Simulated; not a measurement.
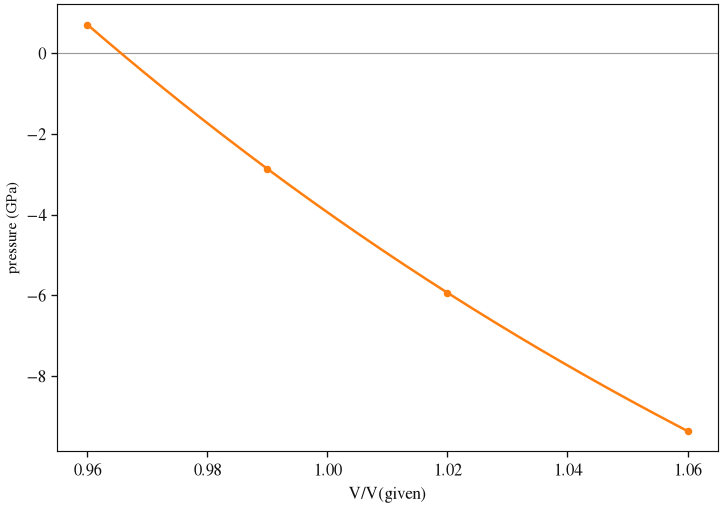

The picture above shows the pressure against V/V(given) for TiAl, space group P4/mmm (No. 123).

Structure:
```yaml
crystal:
  lattice:
    - [2.83730, 0.00000, 0.00000]
    - [0.00000, 2.83730, 0.00000]
    - [0.00000, 0.00000, 4.05910]
  atoms:
    - { symbol: Ti, position: [0.00000, 0.00000, 0.00000] }
    - { symbol: Al, position: [0.50000, 0.50000, 0.50000] }
```

Method: periodic Kohn-Sham DFT of a crystal at fixed atoms, scaled to the stated factor times the given cell; pressure positive in compression. Level: PBEsol.

method frozen-core PAW; relativity scalar; k mesh 12×12×8; occupations Fermi–Dirac; smearing width 0.05 eV; wave cutoff 420 eV; PAW set soft_2.

V(given) is 16.34 Å³/atom.

From this curve and the settings, what does the calculation give for the largest field gradient Vzz at the same points?

The largest field gradient Vzz rises from 2.520 1e21 V/m² at V/V(given) 0.96 to 2.602 1e21 V/m² at 1.06.

```csv
V/V(given),largest field gradient Vzz (1e21 V/m²)
0.96,2.520
0.99,2.551
1.02,2.572
1.06,2.602
```

Caveats: PAW files made with PBE; no gap: field gradients move with the k mesh; the atomic fractions, and in a volume scan the shape, are frozen while scaling, which makes layered, chain and framework solids too stiff.

Timing: 4 timed runs behind this (inputs of 2 atoms) needed 6.4 to 8.2 s of wall time each, on one thread of Arm Neoverse N1. Launch command: `dft run input.yaml --threads 1 --pin off --max-ram 3072MiB --backend cpu --events-out ev --progress --plain --runs-dir out`. The hosts were shared, and the program was a development build.
